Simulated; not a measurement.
**Al15InN16: field-gradient calculation (part 2 of 2)**

Al15InN16 (defect cell, 32 atoms in the cell); DFT, PBE, plane waves, PAW, Ueff = 20 eV on In p, no spin polarisation; cutoff 420 eV, 4×4×2 k-mesh, Fermi–Dirac smearing of 0.01 eV. The structure derives from an entry of the Crystallography Open Database. Some settings of this run were made unusual or wrong on purpose.

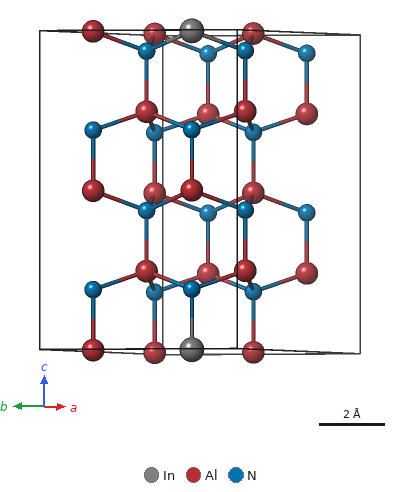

*The input geometry (ball-and-stick view of the cell of the calculation, seen at an oblique angle).*

### Output, continued
```
--- PAW observables at the nuclei: V_zz in 10²¹ V/m², potentials from the cell's mean, atoms counted from 1 ---
  atom   1  In V_zz =    +1.671067   η = 0.0000   by run symmetry: allowed   C_q = +31.1936 MHz
            electrostatic potential = -7939.516645 V   contact ρ = 1132985.680699 e/Å³
  atom   2  Al V_zz =    +0.309524   η = 0.0000   by run symmetry: allowed   C_q = +1.0972 MHz
            electrostatic potential = -1232.035969 V   contact ρ = 10081.517564 e/Å³
  atom   3  Al V_zz =    +0.519114   η = 0.6565   by run symmetry: allowed   C_q = +1.8401 MHz
            electrostatic potential = -1232.173599 V   contact ρ = 10081.821420 e/Å³
  atom   4  Al V_zz =    +0.220629   η = 0.0043   by run symmetry: allowed   C_q = +0.7821 MHz
            electrostatic potential = -1232.080171 V   contact ρ = 10081.570866 e/Å³
  atom   5  Al V_zz =    +0.519114   η = 0.6565   by run symmetry: allowed   C_q = +1.8401 MHz
            electrostatic potential = -1232.173599 V   contact ρ = 10081.821419 e/Å³
  atom   6  Al V_zz =    +0.220629   η = 0.0043   by run symmetry: allowed   C_q = +0.7821 MHz
            electrostatic potential = -1232.080171 V   contact ρ = 10081.570866 e/Å³
  atom   7  Al V_zz =    +0.519114   η = 0.6565   by run symmetry: allowed   C_q = +1.8401 MHz
            electrostatic potential = -1232.173599 V   contact ρ = 10081.821420 e/Å³
  atom   8  Al V_zz =    +0.220629   η = 0.0043   by run symmetry: allowed   C_q = +0.7821 MHz
            electrostatic potential = -1232.080171 V   contact ρ = 10081.570866 e/Å³
  atom   9  Al V_zz =    -0.342471   η = 0.3966   by run symmetry: allowed   C_q = -1.2140 MHz
            electrostatic potential = -1232.038179 V   contact ρ = 10081.651956 e/Å³
  atom  10  Al V_zz =    +0.132530   η = 0.7239   by run symmetry: allowed   C_q = +0.4698 MHz
            electrostatic potential = -1232.154301 V   contact ρ = 10081.675955 e/Å³
  atom  11  Al V_zz =    -0.342471   η = 0.3966   by run symmetry: allowed   C_q = -1.2140 MHz
            electrostatic potential = -1232.038179 V   contact ρ = 10081.651956 e/Å³
  atom  12  Al V_zz =    +0.132530   η = 0.7239   by run symmetry: allowed   C_q = +0.4698 MHz
            electrostatic potential = -1232.154301 V   contact ρ = 10081.675956 e/Å³
  atom  13  Al V_zz =    -0.342471   η = 0.3966   by run symmetry: allowed   C_q = -1.2140 MHz
            electrostatic potential = -1232.038179 V   contact ρ = 10081.651956 e/Å³
  atom  14  Al V_zz =    +0.132530   η = 0.7239   by run symmetry: allowed   C_q = +0.4698 MHz
            electrostatic potential = -1232.154301 V   contact ρ = 10081.675955 e/Å³
  atom  15  Al V_zz =    +0.167479   η = 0.0000   by run symmetry: allowed   C_q = +0.5937 MHz
            electrostatic potential = -1231.952961 V   contact ρ = 10081.575056 e/Å³
  atom  16  Al V_zz =    +0.374102   η = 0.0000   by run symmetry: allowed   C_q = +1.3261 MHz
            electrostatic potential = -1232.051211 V   contact ρ = 10081.568769 e/Å³
  atom  17  N  V_zz =    -1.350103   η = 0.0000   by run symmetry: allowed   C_q = -0.6673 MHz
            electrostatic potential = -518.282564 V   contact ρ = 1413.704463 e/Å³
  atom  18  N  V_zz =    -0.109073   η = 0.0000   by run symmetry: allowed   C_q = -0.0539 MHz
            electrostatic potential = -517.368907 V   contact ρ = 1412.583036 e/Å³
  atom  19  N  V_zz =    -0.200694   η = 0.8877   by run symmetry: allowed   C_q = -0.0992 MHz
            electrostatic potential = -517.285218 V   contact ρ = 1412.654181 e/Å³
  atom  20  N  V_zz =    -0.199460   η = 0.0419   by run symmetry: allowed   C_q = -0.0986 MHz
            electrostatic potential = -517.487969 V   contact ρ = 1412.659441 e/Å³
  atom  21  N  V_zz =    -0.200694   η = 0.8877   by run symmetry: allowed   C_q = -0.0992 MHz
            electrostatic potential = -517.285218 V   contact ρ = 1412.654181 e/Å³
  atom  22  N  V_zz =    -0.199460   η = 0.0419   by run symmetry: allowed   C_q = -0.0986 MHz
            electrostatic potential = -517.487969 V   contact ρ = 1412.659441 e/Å³
  atom  23  N  V_zz =    -0.200694   η = 0.8877   by run symmetry: allowed   C_q = -0.0992 MHz
            electrostatic potential = -517.285218 V   contact ρ = 1412.654181 e/Å³
  atom  24  N  V_zz =    -0.199460   η = 0.0419   by run symmetry: allowed   C_q = -0.0986 MHz
            electrostatic potential = -517.487969 V   contact ρ = 1412.659441 e/Å³
  atom  25  N  V_zz =    -0.160689   η = 0.1149   by run symmetry: allowed   C_q = -0.0794 MHz
            electrostatic potential = -517.453438 V   contact ρ = 1412.660310 e/Å³
  atom  26  N  V_zz =    -1.270056   η = 0.1362   by run symmetry: allowed   C_q = -0.6277 MHz
            electrostatic potential = -518.394724 V   contact ρ = 1413.681889 e/Å³
  atom  27  N  V_zz =    -0.160689   η = 0.1149   by run symmetry: allowed   C_q = -0.0794 MHz
            electrostatic potential = -517.453438 V   contact ρ = 1412.660310 e/Å³
  atom  28  N  V_zz =    -1.270056   η = 0.1362   by run symmetry: allowed   C_q = -0.6277 MHz
            electrostatic potential = -518.394724 V   contact ρ = 1413.681889 e/Å³
  atom  29  N  V_zz =    -0.160689   η = 0.1149   by run symmetry: allowed   C_q = -0.0794 MHz
            electrostatic potential = -517.453438 V   contact ρ = 1412.660310 e/Å³
  atom  30  N  V_zz =    -1.270056   η = 0.1362   by run symmetry: allowed   C_q = -0.6277 MHz
            electrostatic potential = -518.394724 V   contact ρ = 1413.681889 e/Å³
  atom  31  N  V_zz =    -0.038728   η = 0.0000   by run symmetry: allowed   C_q = -0.0191 MHz
            electrostatic potential = -517.430985 V   contact ρ = 1412.645093 e/Å³
  atom  32  N  V_zz =    -0.131266   η = 0.0000   by run symmetry: allowed   C_q = -0.0649 MHz
            electrostatic potential = -517.267383 V   contact ρ = 1412.664489 e/Å³
--- Band table (eV; the first three rows and the last of 8) ---
  k-point 0: bands = ["-7.5971", "-7.0084", "-6.8255", "-6.8255", "-6.6255", "-6.3364", "-5.6018", "-5.4375", "-5.4375", "-5.3334", "-5.2416", "-5.2416", "-5.1989", "-5.1399", "-5.1399", "-4.9466", "-4.8816", "-4.8816", "-3.3728", "-3.2440", "-3.2440", "1.6438", "1.9282", "2.0903", "2.1736", "2.1736", "2.1869", "2.1869", "2.3115", "2.3568", "2.3568", "3.5393", "3.5878", "3.5878", "4.2876", "4.4031", "4.4031", "4.4938", "4.5555", "5.5764", "5.6835", "5.6835", "5.9661", "5.9661", "5.9796", "6.2125", "6.2383", "6.2433", "6.2433", "6.3247", "6.3247", "6.3390", "6.3868", "6.3868", "6.4880", "6.4880", "6.8149", "6.9191", "6.9191", "7.0137", "7.0785", "7.0785", "7.1851", "7.1851", "7.4133", "7.4133", "7.9552", "8.1418", "8.1418", "11.7407", "12.8858", "12.8858", "12.9957", "13.1939", "13.2075", "13.2075", "13.4683", "13.4683", "13.5170", "13.7863", "14.0037", "14.0128", "14.0128", "14.2999", "14.5724", "15.7546", "15.8501", "15.8501", "16.9527", "16.9527", "16.9768", "17.0778", "17.0778", "17.3371", "17.9268", "17.9322", "18.0035", "18.0035", "18.2181", "18.4767", "18.7029"]
  k-point 1: bands = ["-7.4552", "-7.0855", "-6.9015", "-6.8255", "-6.8255", "-5.7892", "-5.7024", "-5.4975", "-5.4339", "-5.4339", "-5.2532", "-5.2532", "-5.2523", "-5.1403", "-5.1403", "-4.9159", "-4.8738", "-4.8738", "-3.3941", "-3.2427", "-3.2427", "1.7810", "2.0291", "2.0718", "2.0718", "2.1258", "2.1258", "2.4818", "2.6109", "2.8042", "2.9022", "2.9022", "2.9190", "2.9443", "2.9443", "5.1174", "5.1226", "5.1226", "5.2165", "5.2165", "5.3279", "5.6875", "5.8097", "5.8097", "5.8327", "5.9405", "5.9405", "6.4192", "6.4963", "6.5064", "6.5064", "6.5421", "6.5421", "6.5496", "6.7087", "6.8016", "6.8016", "6.8092", "6.9047", "6.9047", "6.9599", "6.9599", "7.1686", "7.1686", "7.2792", "7.4278", "7.4278", "8.1315", "8.1315", "12.5669", "12.6768", "12.6768", "12.7409", "12.9461", "13.0003", "13.0003", "13.0566", "13.5657", "13.5657", "13.6397", "13.8652", "14.0364", "14.0364", "14.4503", "14.7016", "16.9250", "16.9855", "16.9855", "17.0191", "17.0712", "17.0712", "17.1449", "17.1449", "17.1478", "17.2019", "17.2019", "17.5162", "17.9574", "18.1506", "18.8030", "18.8030"]
  k-point 2: bands = ["-7.3390", "-6.9614", "-6.8317", "-6.8056", "-6.4846", "-6.2566", "-5.8732", "-5.5980", "-5.4706", "-5.4471", "-5.2995", "-5.2621", "-5.2517", "-5.1801", "-5.1392", "-4.9782", "-4.8663", "-4.8656", "-3.4774", "-3.2240", "-3.2230", "1.9255", "2.2645", "2.3825", "2.4451", "2.4573", "2.5782", "2.6320", "2.6638", "2.7025", "2.8676", "3.6275", "3.7674", "3.7876", "4.0839", "4.2473", "4.3202", "4.4261", "4.4818", "5.1249", "5.1764", "5.4064", "5.4429", "5.4966", "5.6198", "5.8133", "6.0331", "6.1088", "6.1312", "6.2596", "6.3549", "6.3624", "6.4587", "6.5411", "6.5707", "6.5751", "6.6391", "6.6589", "6.6748", "6.6970", "6.7189", "6.7764", "6.9618", "6.9997", "7.1209", "7.3453", "7.4424", "7.8987", "8.0461", "12.6355", "13.2707", "13.4480", "13.4834", "13.5456", "13.5863", "13.6298", "13.8157", "13.9251", "13.9755", "14.1827", "14.4323", "14.6401", "14.6725", "14.8067", "15.2006", "15.6913", "16.2155", "16.2405", "17.0490", "17.1158", "17.1234", "17.1585", "17.1894", "17.2447", "17.3205", "17.4199", "17.6994", "17.8617", "17.8728", "18.0529", "18.3743"]
  k-point 7: bands = ["-6.9522", "-6.9314", "-6.7897", "-6.7494", "-6.5803", "-6.1166", "-6.0521", "-5.9815", "-5.7060", "-5.3916", "-5.3211", "-5.2550", "-5.2180", "-5.1301", "-5.0447", "-5.0183", "-5.0132", "-4.8533", "-3.5790", "-3.3032", "-3.1627", "2.6082", "2.7314", "2.8378", "2.8938", "2.9281", "2.9689", "3.0428", "3.0485", "3.2481", "3.3219", "3.7062", "3.7416", "3.7608", "3.8022", "3.8274", "3.9947", "4.7871", "4.8373", "4.8878", "4.9514", "4.9722", "5.1026", "5.1224", "5.2626", "5.3874", "5.5897", "5.6331", "5.6899", "5.7401", "5.7685", "5.9460", "6.0737", "6.3026", "6.3241", "6.4545", "6.4654", "6.4880", "6.5620", "6.6300", "6.8144", "6.9812", "7.0583", "7.0791", "7.1013", "7.1464", "7.3444", "7.7378", "7.8309", "13.5122", "13.6181", "13.7404", "13.8784", "13.9824", "14.0194", "14.1217", "14.3136", "14.6782", "14.7829", "14.8450", "15.0432", "15.5225", "15.6807", "15.7247", "15.8491", "16.1825", "16.2385", "16.2716", "16.3364", "16.3627", "16.4720", "16.5874", "16.7069", "16.8361", "16.9423", "17.0784", "17.4775", "17.7052", "17.7388", "17.8088", "18.0870"]
Occupation matrices written to [file]
--- Löwdin populations: 32 sites ---
  site symbol       q [e]
     0     In     11.4688
     1     Al      1.8959
     2     Al      1.9240
     3     Al      1.9016
     4     Al      1.9240
     5     Al      1.9016
     6     Al      1.9240
     7     Al      1.9016
     8     Al      1.9102
     9     Al      1.9125
    10     Al      1.9102
    11     Al      1.9125
    12     Al      1.9102
    13     Al      1.9125
    14     Al      1.9031
    15     Al      1.9041
    16      N      6.0908
    17      N      6.0409
    18      N      6.0368
    19      N      6.0355
    20      N      6.0368
    21      N      6.0355
    22      N      6.0368
    23      N      6.0355
    24      N      6.0358
    25      N      6.0936
    26      N      6.0358
    27      N      6.0936
    28      N      6.0358
    29      N      6.0936
    30      N      6.0360
    31      N      6.0367
  spilling = 0.007779 (of n_electrons = 138.000000)
```

### File populations.tsv
```
# site	symbol	l	j	q
# orbitals = lowdin
# n_electrons = 138.000000
# spilling = 0.007779
# projection_atom_In: [Kr] 4d10 5s2 5p1
# projection_atom_Al: [Ne] 3s2 3p1
# projection_atom_N: [He] 2s2 2p3
0	In	0_5S	-	0.660085
0	In	1_5P	-	0.853789
0	In	2_4D	-	9.954940
1	Al	0_3S	-	0.553831
1	Al	1_3P	-	1.342036
2	Al	0_3S	-	0.562995
2	Al	1_3P	-	1.360988
3	Al	0_3S	-	0.555979
3	Al	1_3P	-	1.345649
4	Al	0_3S	-	0.562995
4	Al	1_3P	-	1.360988
5	Al	0_3S	-	0.555979
5	Al	1_3P	-	1.345649
6	Al	0_3S	-	0.562995
6	Al	1_3P	-	1.360988
7	Al	0_3S	-	0.555979
7	Al	1_3P	-	1.345649
8	Al	0_3S	-	0.558951
8	Al	1_3P	-	1.351230
9	Al	0_3S	-	0.559622
9	Al	1_3P	-	1.352916
10	Al	0_3S	-	0.558951
10	Al	1_3P	-	1.351230
11	Al	0_3S	-	0.559622
11	Al	1_3P	-	1.352916
12	Al	0_3S	-	0.558951
12	Al	1_3P	-	1.351230
13	Al	0_3S	-	0.559622
13	Al	1_3P	-	1.352916
14	Al	0_3S	-	0.556308
14	Al	1_3P	-	1.346833
15	Al	0_3S	-	0.556451
15	Al	1_3P	-	1.347687
16	N	0_2S	-	1.423859
16	N	1_2P	-	4.666974
17	N	0_2S	-	1.397553
17	N	1_2P	-	4.643372
18	N	0_2S	-	1.398085
18	N	1_2P	-	4.638699
19	N	0_2S	-	1.398750
19	N	1_2P	-	4.636758
20	N	0_2S	-	1.398085
20	N	1_2P	-	4.638699
21	N	0_2S	-	1.398750
21	N	1_2P	-	4.636758
22	N	0_2S	-	1.398085
22	N	1_2P	-	4.638699
23	N	0_2S	-	1.398750
23	N	1_2P	-	4.636758
24	N	0_2S	-	1.398608
24	N	1_2P	-	4.637194
25	N	0_2S	-	1.422915
25	N	1_2P	-	4.670703
26	N	0_2S	-	1.398608
26	N	1_2P	-	4.637194
27	N	0_2S	-	1.422915
27	N	1_2P	-	4.670703
28	N	0_2S	-	1.398608
28	N	1_2P	-	4.637194
29	N	0_2S	-	1.422915
29	N	1_2P	-	4.670703
30	N	0_2S	-	1.398297
30	N	1_2P	-	4.637699
31	N	0_2S	-	1.397868
31	N	1_2P	-	4.638840
```

### What the run reported

```tsv
quantity	value
outcome	converged
electrons treated	138
free energy	−19832.9370 eV
Fermi energy	9.946 eV
gap on the k-point mesh	3.60 eV
pressure	12.84 GPa
field gradient V_zz (10²¹ V/m²)	In 1.67, Al 0.31, Al 0.52, Al 0.22, Al 0.52, Al 0.22, Al 0.52, Al 0.22 (the first 8 of 32 sites)
largest force (length of the vector)	6.997 eV/Å
wall time	48 s
peak memory	0.87 GiB
```

### What went wrong

This input holds a deliberate fault: an enormous or negative U (`hamiltonian.hubbard`). Such a U lies far outside the physical range. The program still converged; that alone doesn't make its numbers results for the intended system. Warnings of the run: the field gradients leave out spin–orbit coupling.

Hardware: one thread of Arm Neoverse V2. The host was shared, and the program was a development build.
